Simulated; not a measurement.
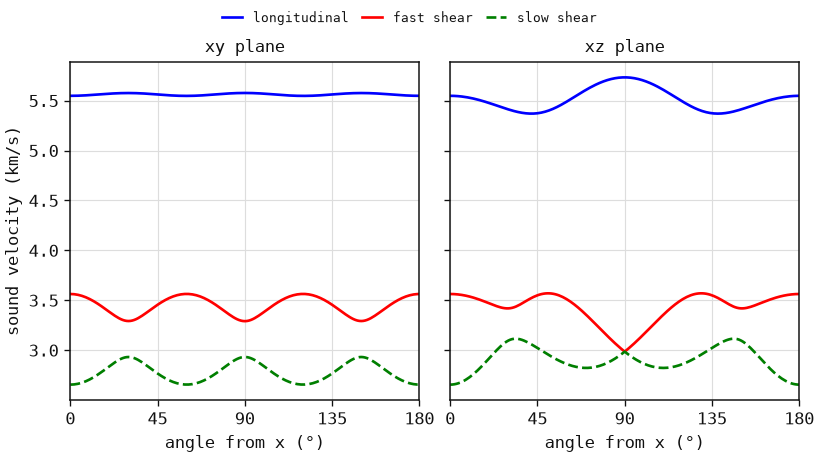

Computed with an electronic-structure code: plane-wave DFT, no spin polarisation; elastic constants in Voigt order on the axes of the given cell. Level: PBEsol.

k mesh 8×8×8; occupations fixed; potentials built-in PAW; wave cutoff 420 eV; density cutoff 1680 eV; program settings xc grid level 2, xc grid task forces.

Structure:
```yaml
crystal:
  lattice:
    - [1.96511, 1.13456, 6.41726]
    - [-1.96511, 1.13456, 6.41726]
    - [0.00000, -2.26911, 6.41726]
  atoms:
    - { symbol: As, position: [0.87507, 0.87507, 0.87507] }
    - { symbol: Ga, position: [0.49751, 0.49751, 0.49751] }
    - { symbol: Ga, position: [0.00244, 0.00244, 0.00244] }
    - { symbol: P, position: [0.37498, 0.37498, 0.37498] }
```

Caption: Sound velocities against the direction of travel in the xy and xz planes, from the elastic constants and the density for Ga₂AsP, space group R3m (No. 160).

Along x the longitudinal wave runs at 5.55 km/s and the transverse ones at 3.56 and 2.66 km/s; along y the longitudinal wave runs at 5.58 km/s and the transverse ones at 3.29 and 2.93 km/s; along z the longitudinal wave runs at 5.73 km/s and the transverse ones at 2.99 and 2.99 km/s; along x + y they run at 5.56, 3.46 and 2.77 km/s (density 4.75 g/cm³). Over all directions E runs from 87 to 143 GPa, a ratio of 1.64. E is 123 GPa along x, 123 GPa along y and 143 GPa along z, and 92 GPa along the body diagonal x + y + z. The Hill averages are K = 75 GPa and G = 48 GPa; K/G = 1.57.

Input file:
```
crystal:
  lattice:
    - [1.965109438, 1.134556463, 6.4172648725]
    - [-1.965109438, 1.134556463, 6.4172648725]
    - [0.0, -2.269112926, 6.4172648725]
  atoms:
    - { symbol: As, position: [0.87506653, 0.87506653, 0.87506653] }
    - { symbol: Ga, position: [0.49750896, 0.49750896, 0.49750896] }
    - { symbol: Ga, position: [0.0024443, 0.0024443, 0.0024443] }
    - { symbol: P, position: [0.37498022, 0.37498022, 0.37498022] }
hamiltonian:
  xc: pbesol
  pseudopotentials: { kind: paw }
kpoints:
  mp_grid: { grid: [8, 8, 8] }
scf:
  occupations: { method: fixed }
output:
  forces: true
  stress: true
elastic:
  mode: relaxed_ion
  stencil: two_point
```

Command:
```bash
dft run input.yaml --threads 2 --pin off --max-ram 5632MiB --backend cpu --events-out ev --progress --plain --runs-dir out
```

Timing: a run of the PBEsol elastic-constant calculation behind this (4 atoms in its input) took 8.1 min of wall time on 2 threads of Arm Neoverse V1, with a peak memory of 0.65 GiB. The host was shared, and the program was a development build.
